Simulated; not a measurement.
**What a change does: single-point calculation on Ba2N**

System: Ba2N (R-3m, 3 atoms in the cell).
Method of run A: DFT r2SCAN, scalar-relativistic, plane waves, PAW, no spin polarisation.

The structure derives from an entry of the Crystallography Open Database. Text and figures count atoms from 1; the logs count them from 0 in places.

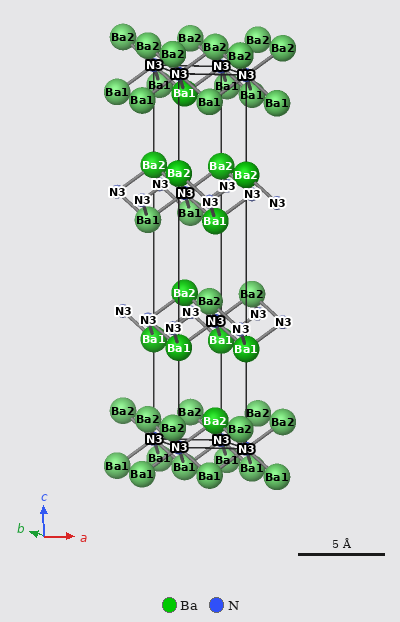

**Figure 1.** The structure as given in the input (ball-and-stick view of the cell 3 times as large as that of the calculation, set on its symmetry axes, seen slightly off an axis; neighbours outside the cell are drawn fainter; atoms are numbered from 1 in the order of the input). An atom can appear more than once, as a periodic image. Near neighbours in the periodic cell (some may lie outside the picture): Ba has 3 N at 2.73 Å; N has 6 Ba at 2.73 Å.

### Input file, run A
```yaml
crystal:
  lattice:
    - [1.9953990947, 1.1520442045, 7.35967]
    - [-1.9953990947, 1.1520442045, 7.35967]
    - [0.0, -2.3040884089, 7.35967]
  atoms:
    - { symbol: Ba, position: [0.2669, 0.2669, 0.2669] }
    - { symbol: Ba, position: [0.7331, 0.7331, 0.7331] }
    - { symbol: "N", position: [0.0, 0.0, 0.0] }
basis:
  ecutwfc: 500
kpoints:
  mp_grid: { grid: [18, 18, 18] }
hamiltonian:
  xc: r2scan
scf:
  occupations: { method: gaussian, width: 0.15 }
output:
  forces: true
  stress: true
  eigenvalues: true
```

Launched with:
```bash
dft run input.yaml --threads 1 --pin off --max-ram 2560MiB --backend cpu --events-out ev --progress --plain --runs-dir out
```

Hardware: 1 thread of Arm Neoverse V2, 24 GiB of memory available, shared host.

### Output, shortened to warnings, some set-up lines, iterations and results (run A)
```
Basis set: ecut = 500 eV, 2583 PW (Γ), FFT grids on a1−a3, a2−a3, a3, exchange–correlation on 120×120×240 points (64 copies of the dense FFT grid, shifted against one another)
Symmetry: 12 space group operations
k-points: 580 of 5832
Initial density: superposition of atomic densities (neutral atoms: chi_scale 0, normalization atom), corrected by the library's trained network
[...]
SCF iter   1: F=—  HF=-12315.330941 eV  |F-HF|=—  |Δ(HF+E_count)|=         —  Δρ=5.06e-3  dr2=4.02e-2  dr2_τ=5.04e-2  ethr=1.77e-3  ⟨swp⟩=6.8  Hψ=63065  notcnv=0
SCF iter   2: F=—  HF=-12315.490989 eV  |F-HF|=—  |Δ(HF+E_count)|=   1.60e-1  Δρ=3.16e-3  dr2=1.67e-2  dr2_τ=4.91e-4  ethr=1.61e-4  ⟨swp⟩=2.0  Hψ=23686  notcnv=0  defer=27
SCF iter   3: F=—  HF=-12315.489328 eV  |F-HF|=—  |Δ(HF+E_count)|=   1.66e-3  Δρ=1.24e-3  dr2=5.34e-3  dr2_τ=1.03e-4  ethr=6.70e-5  ⟨swp⟩=3.0  Hψ=19407  notcnv=0  defer=27
SCF iter   4: F=—  HF=-12315.489291 eV  |F-HF|=—  |Δ(HF+E_count)|=   3.69e-5  Δρ=1.39e-3  dr2=3.19e-3  dr2_τ=3.00e-4  ethr=2.14e-5  ⟨swp⟩=2.0  Hψ=12433  notcnv=0  defer=27
SCF iter   5: F=—  HF=-12315.488743 eV  |F-HF|=—  |Δ(HF+E_count)|=   5.48e-4  Δρ=2.85e-4  dr2=6.09e-4  dr2_τ=1.56e-5  ethr=1.28e-5  ⟨swp⟩=2.0  Hψ=11735  notcnv=0  defer=27
SCF iter   6: F=—  HF=-12315.488646 eV  |F-HF|=—  |Δ(HF+E_count)|=   9.71e-5  Δρ=9.50e-5  dr2=7.94e-5  dr2_τ=1.37e-7  ethr=2.44e-6  ⟨swp⟩=2.0  Hψ=12018  notcnv=0  defer=27
SCF iter   7: F=—  HF=-12315.488633 eV  |F-HF|=—  |Δ(HF+E_count)|=   1.34e-5  Δρ=2.21e-5  dr2=1.88e-6  dr2_τ=1.63e-8  ethr=3.18e-7  ⟨swp⟩=2.2  Hψ=14645  notcnv=0  defer=27
SCF iter   8: F=-12315.488633 eV  HF=-12315.488633 eV  |F-HF|=7.77e-10  |Δ(HF+E_count)|=   8.80e-8  Δρ=5.26e-6  dr2=7.26e-8  dr2_τ=1.15e-9  ethr=4.00e-10  ⟨swp⟩=5.5  Hψ=60397 …
SCF 1 converged in 8 iterations: F = -12315.488633 eV  dr2 = 7.26e-8
SCF converged after 8 iterations
Free energy (F): -12315.488633 eV
Harris-Foulkes:  -12315.488633 eV  (|F-HF|=7.77e-10)
Internal energy: -12315.469421 eV  (E = F + TS)
E sigma→0 (E₀):  -12315.479027 eV
Entropy (-TS):   -0.019212 eV (-6.404 meV/atom)
Fermi energy:    8.290693 eV
--- Per-component energies (eV) ---
  E_band       = -115.602772
  E_kinetic    = 467.634675
  E_local      = -1189.502255  (includes V_loc(G=0)·N_el)
  E_nonlocal   = 157.461485
  E_hartree    = 449.642707
  E_xc         = -374.332176
  E_vxc        = -380.706824  (∫ρ·V_xc dr)
  E_paw        = -10631.523496  (= ΣΔE_a)
  E_vpaw       = -89.348939  (= ΣTr[D̂ρ^β])
  E_aug_tail   = 0.000015  (compensation charges beyond the density's cutoff)
  E_vtau       = 19.567129  (kinetic-family band-sum trace: ∫τ·v_τ [+ j·A + Jᵃ·Aᵃ] dr)
  E_ewald      = -1194.961643
  E_core_change = 0.111267  (= ΣΔE_core)
  E_smearing   = -0.019212  (= −TS)
  E_closure    = -0.000000  (closes the sum)
  Σ components = -12315.488633   (vs F -12315.488633, Δ=0.00e0)
--- Forces (eV/Å), atoms counted from 1 ---
  atom   1  Ba     0.00000000    -0.00000000    -0.08002367
  atom   2  Ba     0.00000000     0.00000000     0.08002367
  atom   3  N      0.00000000     0.00000000     0.00000000
  max |Σ_I F_I| component: 1.16e-18 eV/Å
--- Stress (GPa, compression-positive) ---
        0.695719       0.000000       0.000000
        0.000000       0.695719       0.000000
        0.000000       0.000000       1.949125
  P = ⅓ Tr σ = 1.1135 GPa (11.135 kbar)
```

The input of run B differs as follows (lines with − go, lines with + come):
```diff
-  mp_grid: { grid: [18, 18, 18] }
+  mp_grid: { grid: [12, 12, 12] }
+  write_density: true
+  write_potential: true
+  elf: true
+  volumetric_format: npy
```

What does this change do to the results?

The free energy of run B is 0.28 meV per atom higher, which measures how much it depends on this numerical setting. The SCF takes 9 iterations against 8. The irreducible k-points go from 580 to 189. On the same kind of shared host run B took about 0.49 times as long.

### Output, shortened to warnings, some set-up lines, iterations and results (run B)
```
Basis set: ecut = 500 eV, 2583 PW (Γ), FFT grids on a1−a2, a2, −a2+a3, exchange–correlation on 120×240×120 points (64 copies of the dense FFT grid, shifted against one another)
Symmetry: 12 space group operations
k-points: 189 of 1728
Initial density: superposition of atomic densities (neutral atoms: chi_scale 0, normalization atom), corrected by the library's trained network
[...]
SCF iter   1: F=—  HF=-12315.329969 eV  |F-HF|=—  |Δ(HF+E_count)|=         —  Δρ=5.05e-3  dr2=3.96e-2  dr2_τ=5.04e-2  ethr=1.77e-3  ⟨swp⟩=6.7  Hψ=20510  notcnv=0
SCF iter   2: F=—  HF=-12315.490076 eV  |F-HF|=—  |Δ(HF+E_count)|=   1.60e-1  Δρ=3.15e-3  dr2=1.64e-2  dr2_τ=4.89e-4  ethr=1.58e-4  ⟨swp⟩=2.0  Hψ=7719  notcnv=0  defer=8
SCF iter   3: F=—  HF=-12315.488472 eV  |F-HF|=—  |Δ(HF+E_count)|=   1.60e-3  Δρ=1.26e-3  dr2=5.31e-3  dr2_τ=1.13e-4  ethr=6.57e-5  ⟨swp⟩=3.0  Hψ=6314  notcnv=0  defer=8
SCF iter   4: F=—  HF=-12315.488440 eV  |F-HF|=—  |Δ(HF+E_count)|=   3.28e-5  Δρ=1.38e-3  dr2=3.12e-3  dr2_τ=2.98e-4  ethr=2.12e-5  ⟨swp⟩=2.0  Hψ=4054  notcnv=0  defer=8
SCF iter   5: F=—  HF=-12315.487908 eV  |F-HF|=—  |Δ(HF+E_count)|=   5.31e-4  Δρ=3.58e-4  dr2=6.37e-4  dr2_τ=1.54e-5  ethr=1.25e-5  ⟨swp⟩=2.0  Hψ=3763  notcnv=0  defer=8
SCF iter   6: F=—  HF=-12315.487819 eV  |F-HF|=—  |Δ(HF+E_count)|=   9.00e-5  Δρ=1.42e-4  dr2=1.10e-4  dr2_τ=4.02e-7  ethr=2.55e-6  ⟨swp⟩=1.8  Hψ=3558  notcnv=0  defer=8
SCF iter   7: F=—  HF=-12315.487801 eV  |F-HF|=—  |Δ(HF+E_count)|=   1.73e-5  Δρ=4.18e-5  dr2=4.23e-6  dr2_τ=6.39e-8  ethr=4.42e-7  ⟨swp⟩=2.4  Hψ=4857  notcnv=0  defer=8
SCF iter   8: F=—  HF=-12315.487801 eV  |F-HF|=—  |Δ(HF+E_count)|=   1.52e-7  Δρ=7.71e-6  dr2=1.33e-7  dr2_τ=1.59e-9  ethr=1.69e-8  ⟨swp⟩=2.7  Hψ=4996  notcnv=0  defer=8
SCF iter   9: F=-12315.487801 eV  HF=-12315.487801 eV  |F-HF|=2.74e-9  |Δ(HF+E_count)|=   1.75e-8  Δρ=1.72e-6  dr2=6.02e-9  dr2_τ=7.44e-11  ethr=4.00e-10  ⟨swp⟩=10.3  …
SCF 1 converged in 9 iterations: F = -12315.487801 eV  dr2 = 6.02e-9
SCF converged after 9 iterations
Free energy (F): -12315.487801 eV
Harris-Foulkes:  -12315.487801 eV  (|F-HF|=2.74e-9)
Internal energy: -12315.466317 eV  (E = F + TS)
E sigma→0 (E₀):  -12315.477059 eV
Entropy (-TS):   -0.021485 eV (-7.162 meV/atom)
Fermi energy:    8.296004 eV
--- Per-component energies (eV) ---
  E_band       = -115.571687
  E_kinetic    = 467.636708
  E_local      = -1189.537804  (includes V_loc(G=0)·N_el)
  E_nonlocal   = 157.462610
  E_hartree    = 449.676811
  E_xc         = -374.331087
  E_vxc        = -380.706352  (∫ρ·V_xc dr)
  E_paw        = -10631.523193  (= ΣΔE_a)
  E_vpaw       = -89.348475  (= ΣTr[D̂ρ^β])
  E_aug_tail   = 0.000015  (compensation charges beyond the density's cutoff)
  E_vtau       = 19.567559  (kinetic-family band-sum trace: ∫τ·v_τ [+ j·A + Jᵃ·Aᵃ] dr)
  E_ewald      = -1194.961643
  E_core_change = 0.111267  (= ΣΔE_core)
  E_smearing   = -0.021485  (= −TS)
  E_closure    = 0.000000  (closes the sum)
  Σ components = -12315.487801   (vs F -12315.487801, Δ=0.00e0)
--- Forces (eV/Å), atoms counted from 1 ---
  atom   1  Ba    -0.00000000    -0.00000000    -0.07990921
  atom   2  Ba     0.00000000     0.00000000     0.07990921
  atom   3  N     -0.00000000     0.00000000    -0.00000000
  max |Σ_I F_I| component: 4.34e-19 eV/Å
--- Stress (GPa, compression-positive) ---
        0.682451       0.000000       0.000000
        0.000000       0.682451       0.000000
        0.000000       0.000000       1.944996
  P = ⅓ Tr σ = 1.1033 GPa (11.033 kbar)
```

### The two runs side by side

| quantity | run A | run B |
| --- | --- | --- |
| outcome | converged | converged |
| free energy per atom (eV) | −4105.1629 | −4105.1626 |
| energy per atom, smearing taken to zero (eV) | −4105.1597 | −4105.1590 |
| gap on the mesh (eV) | 0.00 | 0.00 |
| pressure (GPa) | 1.11 | 1.10 |
| largest force (eV/Å) | 0.080 | 0.080 |
| SCF iterations | 8 | 9 |
| irreducible k-points | 580 | 189 |
| plane waves at Γ | 2583 | 2583 |
| wall time (shared host) | 2 min | 58 s |

For both runs: The cell holds an odd number of electrons but the run has no spin polarisation, so a band is left half filled.
